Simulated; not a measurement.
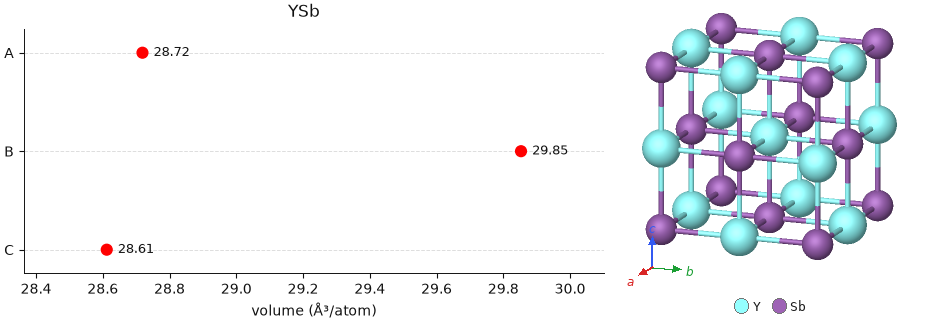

Plotted: volume by functional for YSb, space group Fm-3m (No. 225). The labels are replaced by letters. In alphabetical order the cases are: PBE; PBE+D3(BJ); PBEsol. The conventional cell is drawn beside the plot.

The given structure:
```xyz
2
Lattice="0.0000 3.0950 3.0950 3.0950 0.0000 3.0950 3.0950 3.0950 0.0000" Properties=species:S:1:pos:R:3 pbc="T T T"
Y     3.0950    3.0950    3.0950
Sb    0.0000    0.0000    0.0000
```

Calculation: volume and cell lengths of one structure relaxed by several density functionals; plane waves with PAW datasets, Γ-centred k mesh. All runs: no spin polarisation.

| setting | value |
| --- | --- |
| occupations | Gaussian |
| smearing width | 0.1 eV |

The space group named is that of the starting cell.

**Which letter stands for which functional?**

A: PBE+D3(BJ) (28.7 Å³/atom); B: PBE (29.9 Å³/atom); C: PBEsol (28.6 Å³/atom).

Cost: 3 of the runs behind this (inputs of 2 atoms) took 12 to 21 s of wall time each, on 1 to 2 threads of Arm Neoverse V1 or Intel Xeon Platinum 8259CL (Skylake/Cascade Lake). The hosts were shared with other jobs. The program was a development build.
